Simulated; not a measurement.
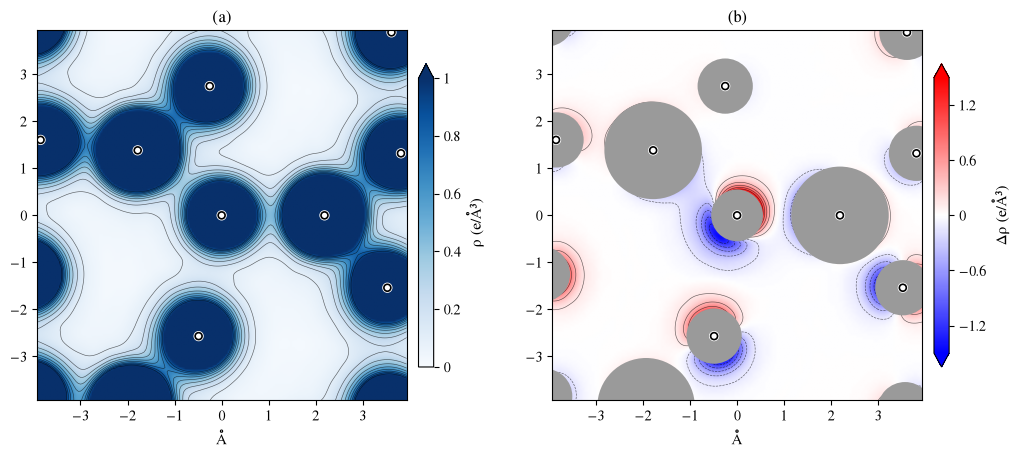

A point defect in ZrO2, in a 48-site supercell (relaxed): (a) valence pseudo-density and (b) its difference from the perfect crystal, on a plane through the defect site (centre) and two of its neighbours; periodic copies of the defect may show near the edges. Circles mark nuclei; grey discs cover the cores in (b).

Host space group Pnma; k mesh 2×2×1, Gaussian smearing of 0.05 eV; spin-polarised. The host cell comes from a database of computed structures, not from a measurement. Periodic copies of the defect are only 6.9 Å apart, so its states may overlap. The defect started at one place with small seeded moments; other sites and spin states weren't tried.

Level of theory: DFT PBE, scalar-relativistic, plane waves, PAW.

Which defect is it: an oxygen vacancy, F on an oxygen site or interstitial H?

Answer. F on an oxygen site: the site holds an atom whose density differs from that of its host twins. Counted by group (filled d shells left out), the cell holds 1 valence electron more than the perfect one, and no moment. The electron count is odd, yet no moment remains: both spins share partly filled bands (by smearing, or filled at some k-points only), which isn't shown to be the ground state.

Timing: 3 timed runs behind this (inputs of 48 atoms) needed 4.6 to 95 s of wall time each, on 4 threads of Intel Xeon 6975P-C (Granite Rapids). Launch command: `dft run input.yaml --threads 4 --pin off --max-ram 10240MiB --backend cpu --events-out ev --progress --plain --runs-dir out`. The machines were shared, and the program was a development build.
